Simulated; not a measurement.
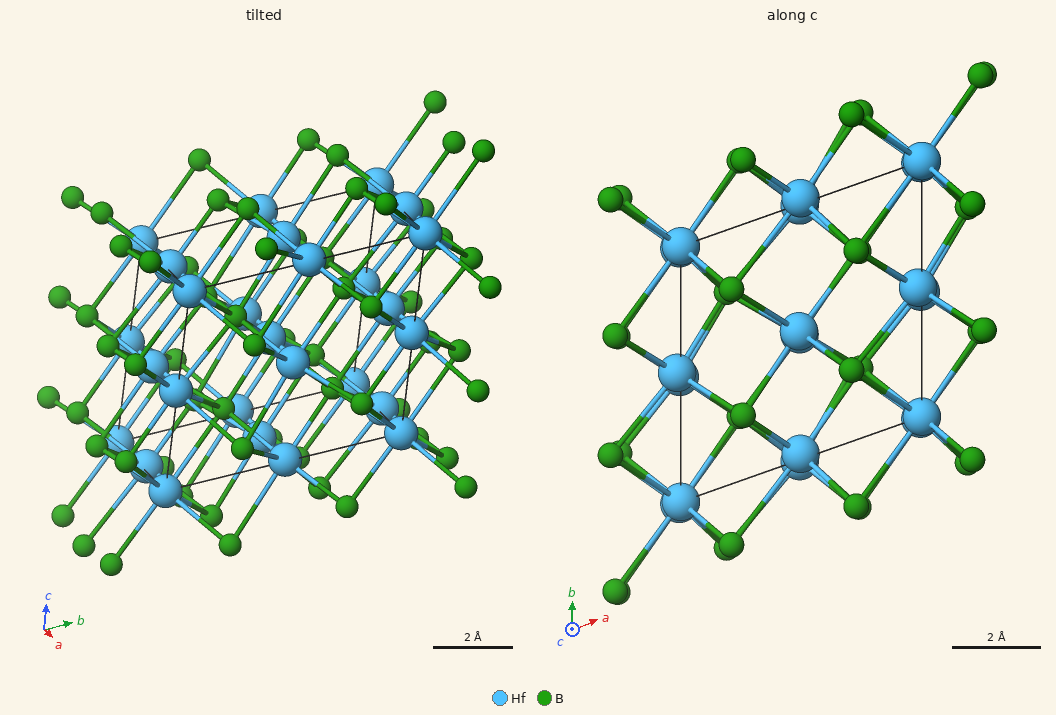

This ball-and-stick model is shown slightly off an axis and along the c axis. Thin lines show the unit cell, with boundary atoms drawn in all their periodic places. Some atoms of the next cells are drawn as well. Cell: a = 6.745 Å, b = 6.745 Å, c = 6.745 Å, α = 60.00°, β = 60.00°, γ = 60.00°.

State composition, symmetry and coordination.

- The formula is HfB.
- There is no symmetry operation other than the lattice translations (P1).
- It is a distorted form of a face-centred cubic structure, space group Fm-3m (No. 225) within 0.45 Å: rock salt (NaCl type).
- With Z = 8, the cell contains 8 Hf, 8 B.
- Each Hf has six B in a distorted octahedral arrangement at about 2.1 to 2.6 Å. Each B atom is coordinated by six Hf in a distorted octahedral arrangement at about 2.1 to 2.6 Å. Some metal-metal contacts may not be counted.
- The bonds build a three-dimensional framework.

Provenance: a structure as deposited in the Crystallography Open Database. The cell is a frame of a molecular-dynamics run on it. It was run through an electronic-structure code as a DFT input.

At this level of theory the cell isn't at rest (force components up to 3.5 eV/Å), so its distances can differ from those at equilibrium, the more so the softer the solid.
